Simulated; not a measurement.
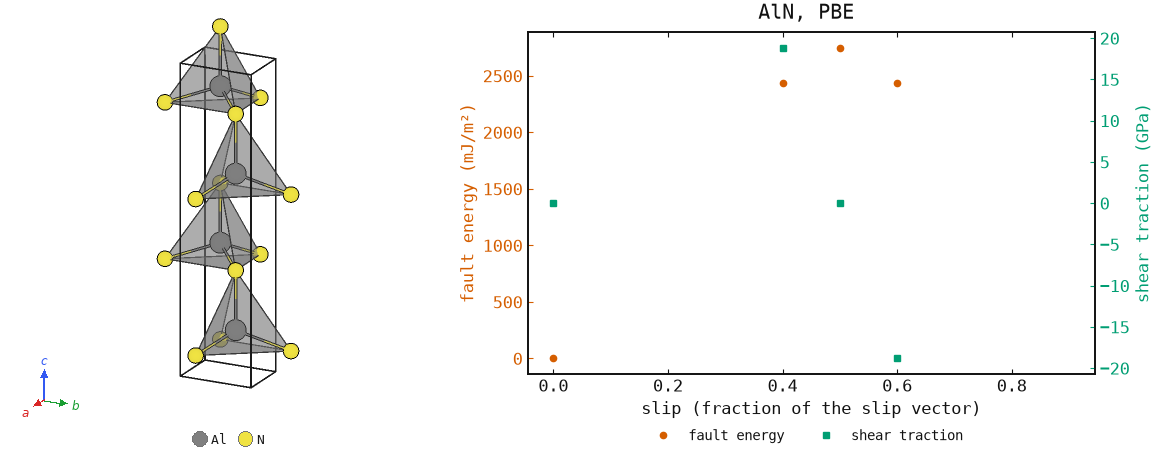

The figure shows the fault energy and shear traction against slip for AlN, space group P6_3mc (No. 186). The cell is drawn beside the plot.

Starting cell:
```xyz
8
Lattice="-3.1302 0.0000 0.0000 -1.5651 -2.7109 0.0000 0.0000 0.0000 10.0360" Properties=species:S:1:pos:R:3 pbc="T T T"
Al   -1.5651   -0.9036    9.0787
Al   -1.5651   -0.9036    4.0607
Al   -3.1302   -1.8072    1.5517
Al   -3.1302   -1.8072    6.5697
N    -1.5651   -0.9036    0.9573
N    -1.5651   -0.9036    5.9753
N    -3.1302   -1.8072    3.4663
N    -3.1302   -1.8072    8.4843
```

How it was computed, with an electronic-structure code: rigid slide of a crystal across a plane by tilting cell vector c, one fault a cell, unrelaxed, by plane-wave density functional theory with PAW datasets, free energies less that of the undisturbed cell; scalar-relativistic. Level: PBE, no spin polarisation.

```
          setting                                       value
      wave cutoff                                      420 eV
           k mesh                                       8×8×3
      occupations                                    Gaussian
   smearing width                                     0.05 eV
          k shift                      (0, 0, 0) (mesh steps)
            start                                     relaxed
height of the cut               0 (fraction of cell vector c)
      slip vector  (1, 0) (multiples of cell vectors a and b)
```

The points at slip 0.6, 0.7, 0.8 and 0.9 follow from computed ones by symmetry.

The points at slip 0.1, 0.2, 0.3, 0.7, 0.8 and 0.9 are left out of the plot. What values does the calculation give there?

```json
{"slip (fraction of the slip vector)": "0.1", "fault energy (mJ/m²)": "213.7", "shear traction (GPa)": "13.54"}
{"slip (fraction of the slip vector)": "0.2", "fault energy (mJ/m²)": "823.8", "shear traction (GPa)": "24.64"}
{"slip (fraction of the slip vector)": "0.3", "fault energy (mJ/m²)": "1673.8", "shear traction (GPa)": "27.85"}
{"slip (fraction of the slip vector)": "0.7", "fault energy (mJ/m²)": "1673.8", "shear traction (GPa)": "-27.85"}
{"slip (fraction of the slip vector)": "0.8", "fault energy (mJ/m²)": "823.8", "shear traction (GPa)": "-24.64"}
{"slip (fraction of the slip vector)": "0.9", "fault energy (mJ/m²)": "213.7", "shear traction (GPa)": "-13.54"}
```

Note: odd k mesh can miss points on the zone edge.

Run times: 6 of the runs behind this (PBE single point; inputs of 8 atoms) took 0.93 to 3.7 s of wall time each (median 3.6 s), on 2 threads of Intel Xeon Platinum 8581C (Emerald Rapids). Launch command: `dft run input.yaml --threads 2 --pin off --max-ram 5120MiB --backend cpu --events-out ev --progress --plain --runs-dir out`. The hosts were shared with other jobs. The program was a development build.
